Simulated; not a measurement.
# Calculations on KMgF3

**1. Relaxation**

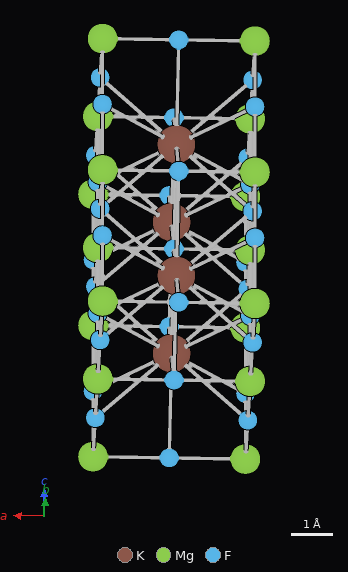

This is the input geometry for a relaxation of a crystal of KMgF$_{3}$ (set up in Pm-3m). The picture is a ball-and-stick view of the cell of the calculation, repeated 1 × 2 × 2 with one cell outlined, seen from a free direction.

Case: relaxed at 30 GPa.

The calculation used DFT PBE, scalar-relativistic, plane waves, PAW.

The input:
```yaml
crystal:
  lattice:
    - [3.7431833557, 0.0, 0.0]
    - [0.0, 3.7431833557, 0.0]
    - [0.0, 0.0, 3.7431833557]
  atoms:
    - { symbol: K, position: [0.5, 0.5, 0.5] }
    - { symbol: Mg, position: [0.0, 0.0, 0.0] }
    - { symbol: F, position: [0.0, 0.5, 0.0] }
    - { symbol: F, position: [0.0, 0.0, 0.5] }
    - { symbol: F, position: [0.5, 0.0, 0.0] }
basis:
  ecutwfc: 420
kpoints:
  mp_grid: { grid: [6, 6, 6] }
hamiltonian:
  xc: pbe
scf:
  occupations: { method: gaussian, width: 0.02 }
output:
  forces: true
  stress: true
  eigenvalues: true
relax:
  adjacent_minimum: "off"
  f_tol: 0.008
  max_steps: 50
  cell: { stress_tol: 0.08, p_target: 30.0 }
```

Run as
```bash
dft run input.yaml --threads 1 --pin off --max-ram 2560MiB --backend cpu --events-out ev --progress --plain --runs-dir out
```

**Predict the outcome.**

No atom moves by more than 0.005 Å relative to the cell. The volume changes by −1.7 %, with a = b = c 3.743 → 3.722 Å (−0.6 %). Near-neighbour distances that change, for instance: K1–Mg2 3.242 → 3.224 Å, K1–F3 2.647 → 2.632 Å, Mg2–F3 1.872 → 1.861 Å. The space group stays Pm-3m (No. 221). After 3 accepted moves (5 points after the start) the energy has risen by 30.9 meV per atom. With the target pressure of 30 GPa, the enthalpy E + pV changes by −1.6 meV per atom. All forces vanish by symmetry, so only the cell relaxes. The pressure goes from 27.01 to 30.00 GPa. At 2 points the geometry stayed and the basis and grid were re-selected for the new cell (energy shift of 0.6 meV per atom at most each time).

**2. Relaxation**

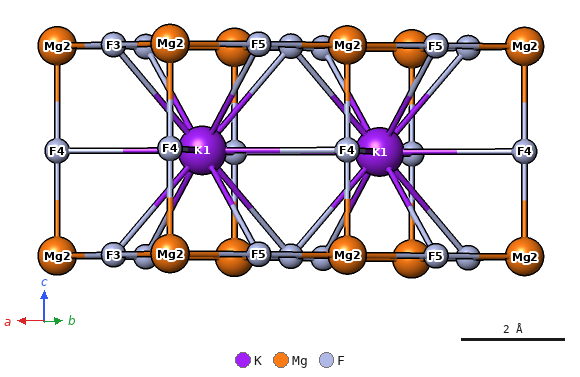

This is the input geometry for a relaxation of a crystal of KMgF3 (set up in Pm-3m). A ball-and-stick model of the cell of the calculation, repeated 2 × 1 × 1 with one cell outlined, seen from a free direction.

Case: relaxed at -3 GPa.

Computed with DFT PBE, scalar-relativistic, plane waves, PAW.

Input
```yaml
crystal:
  lattice:
    - [4.0925550202, 0.0, 0.0]
    - [0.0, 4.0925550202, 0.0]
    - [0.0, 0.0, 4.0925550202]
  atoms:
    - { symbol: K, position: [0.5, 0.5, 0.5] }
    - { symbol: Mg, position: [0.0, 0.0, 0.0] }
    - { symbol: F, position: [0.0, 0.5, 0.0] }
    - { symbol: F, position: [0.0, 0.0, 0.5] }
    - { symbol: F, position: [0.5, 0.0, 0.0] }
basis:
  ecutwfc: 420
kpoints:
  mp_grid: { grid: [6, 6, 6] }
hamiltonian:
  xc: pbe
scf:
  occupations: { method: gaussian, width: 0.02 }
output:
  forces: true
  stress: true
  eigenvalues: true
relax:
  adjacent_minimum: "off"
  f_tol: 0.008
  max_steps: 50
  cell: { stress_tol: 0.08, p_target: -3.0 }
```

Command:
```bash
dft run input.yaml --threads 1 --pin off --max-ram 2560MiB --backend cpu --events-out ev --progress --plain --runs-dir out
```

Question: What does the optimiser find from here?

Answer: No atom moves by more than 0.005 Å relative to the cell. Cell: a = b = c 4.093 → 4.123 Å (+0.7 %). Volume +2.2 %. Some distances before and after: K1–F3 2.894 → 2.915 Å, Mg2–F3 2.046 → 2.061 Å. The space group stays Pm-3m (No. 221). Over 3 accepted moves (5 points after the start) the energy rises by 4.4 meV per atom. With the target pressure of -3 GPa, the enthalpy E + pV changes by −1.3 meV per atom. All forces vanish by symmetry, so only the cell relaxes. Pressure: −1.76 GPa at the start and −2.98 GPa at the end. The SCF was repeated twice at an unchanged geometry on a basis and grid sized afresh for the cell, which shifted the energy by 1.0 meV per atom at most. The run took 13 s on 1 thread of Arm Neoverse V1 (shared host), peak memory 0.33 GiB.

**3. Series**

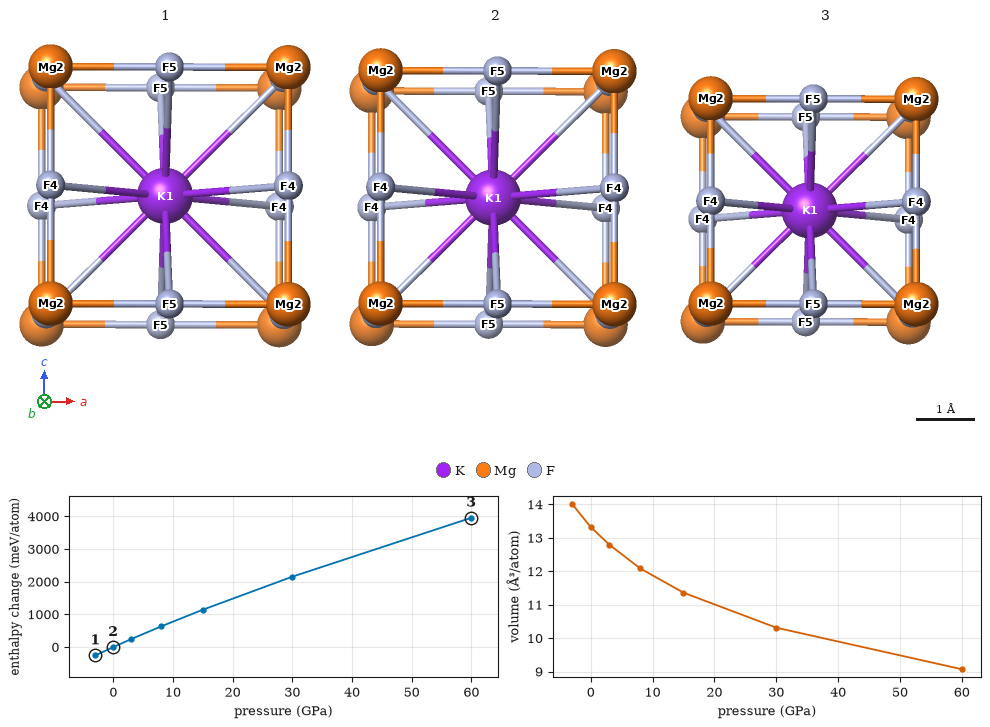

Members of a series of calculations on a crystal of KMgF$_{3}$ (set up in Pm-3m), marked on the first curve. A ball-and-stick model of the cell of the calculation, seen from a free direction.

Theory: DFT PBE, scalar-relativistic, plane waves, PAW. Settings: plane-wave cutoff 420 eV; k-point mesh 6 × 6 × 6; occupations gaussian; smearing width 0.02 eV; no spin polarisation.

> Describe the series.

The structure is relaxed at several pressures. 1 (pressure −3.0 GPa): enthalpy change −256 meV/atom, volume 14.01 Å³ per atom. 2 (pressure 0.0 GPa): enthalpy change 0.0 meV/atom, volume 13.32 Å³ per atom. 3 (pressure 60.0 GPa): enthalpy change 3959 meV/atom, volume 9.07 Å³ per atom. The rest compares 1 with 3. The drawn cell changes as follows: a = b = c 4.123 → 3.567 Å (−13.5 %); the volume changes by −35.3 %. Some distances before and after: F–K 2.915 → 2.522 Å, F–Mg 2.061 → 1.783 Å.
